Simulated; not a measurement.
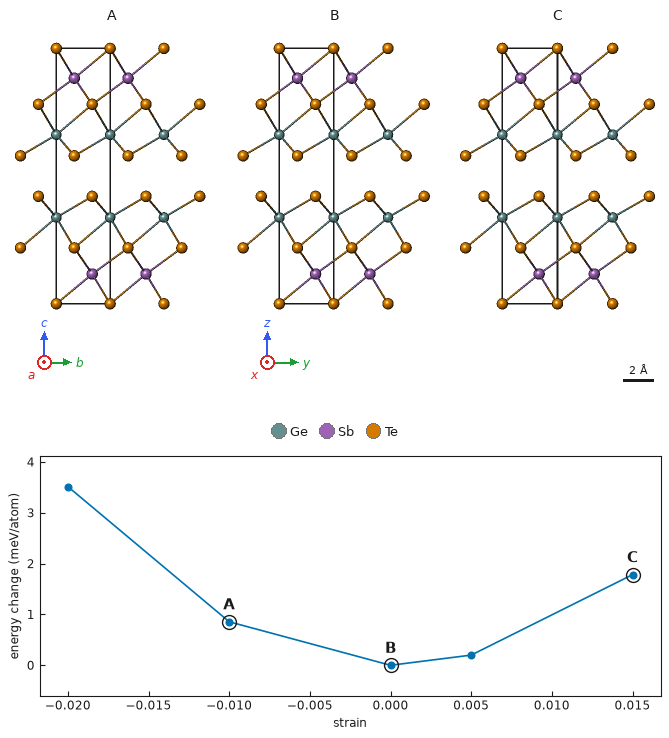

Energy scan for a crystal of Ge$_{2}$Sb$_{2}$Te$_{5}$ (P-3m1), in which the cell is strained along y alone, with the atoms kept at their fractional coordinates. x, y and z are the Cartesian axes of the input. The lettered frames are marked on the plot. A ball-and-stick model of the cell of the calculation, repeated 2 × 2 × 1 with one cell outlined, seen along the a axis.

Theory: DFT PBEsol, scalar-relativistic, plane waves, PAW. Settings: plane-wave cutoff 420 eV; k-point mesh 12 × 12 × 4; occupations gaussian; smearing width 0.15 eV; no spin polarisation. Energies (free energies at the smearing named) are counted from the relaxed crystal.

**Read off the main features of the energy profile.**

The lowest computed point lies at the strain 0.00 (0.00 meV/atom). The curvature at zero strain, (1/V) d²E/dε², is about 92 GPa; it is C₂₂ with clamped ions. The distortion takes the space group from P-3m1 to C2/m. At the strain −0.02 the cell of the drawing goes b 4.202 → 4.139 Å, γ 120.0° → 120.5°.

Limits of the set-up: without a dispersion correction the spacing of layers or molecules that only dispersion holds together is unreliable.

Cost: 5 of the runs behind this (PBEsol single point; inputs of 9 atoms) needed 35 to 53 s of wall time each (median 53 s), on 2 threads of AMD EPYC 7R43 (Zen 3) or Intel Xeon 6975P-C (Granite Rapids). The hosts were shared with other jobs. The program was a development build.
